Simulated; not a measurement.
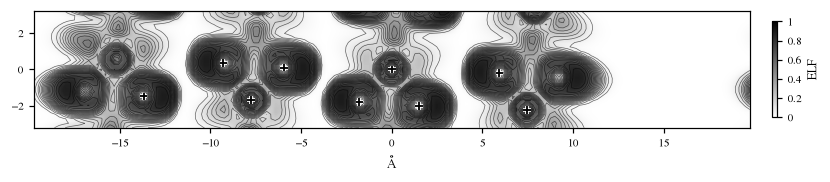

The ELF on a plane through atoms (crosses mark nuclei in the plane).

All numbers below come from an electronic-structure code, DFT PBE, scalar-relativistic, plane waves, PAW.

Candidates:
A. WSe₂, a = 3.32 Å, b = 3.32 Å, c = 38.63 Å, α = 90.00°, β = 90.00°, γ = 120.00°. Space group P1; a cell that goes back to a database of computed crystals (as listed there, or changed since), not necessarily the ambient phase; not relaxed (largest force 0.6 eV/Å); PAW files of the earlier set (soft_1).
B. HfN, a = 3.22 Å, b = 3.22 Å, c = 4.55 Å, α = 90.00°, β = 90.00°, γ = 90.00°. Space group I4mm; not relaxed (largest force 0.7 eV/Å); computed without spin polarisation; PAW files of the earlier set (soft_1).

**Which system is this?**

Candidate A: WSe₂ on the (111) plane of the conventional cell, which holds W and Se. W–Se (2.53 Å): the ELF is about 0.55 at the midpoint.

Timing: of two timed runs behind this (PBE single point; inputs of 2 to 12 atoms), the shorter took 17 s of wall time and the longer 42 s, on 1 to 4 threads of Intel Xeon Platinum 8488C (Sapphire Rapids). The hosts were shared, and the program was a development build.
